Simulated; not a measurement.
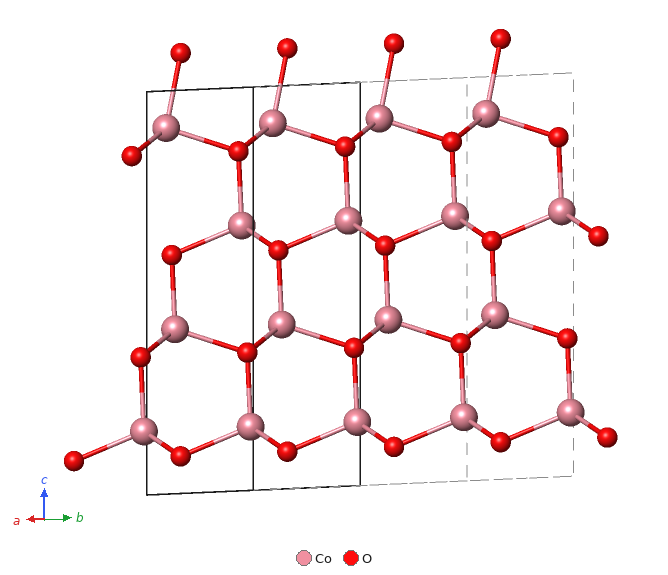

Structure drawing (ball-and-stick), viewed along [110]. Shown are 1×3×1 repeats of the conventional unit cell, one of them outlined in solid lines. A few atoms beyond the faces are included.

Cell constants: a = 5.547 Å, b = 3.202 Å, c = 10.505 Å, α = 90.00°, β = 95.05°, γ = 90.00°.

The composition is CoO.

**Give the crystal system and centring.**

Base-centred monoclinic.

**Give the coordination environment of O.**

Each O has four Co at about 1.9 to 2.1 Å.

**What is the coordination of Co?**

Each Co has four O at about 1.9 to 2.1 Å.

**In how many dimensions do the bonds extend?**

The bonds build a three-dimensional framework.

Provenance: a structure listed in the Materials Project. The cell was then strained or its atoms displaced on purpose. It was run through an electronic-structure code as a DFT input.

Cost: the r2SCAN single point behind this (8 atoms in its input) took 2.6 min on 2 threads of Intel Xeon 6975P-C (Granite Rapids), with a peak memory of 1.3 GiB. The host was shared with other jobs. The program was a development build.
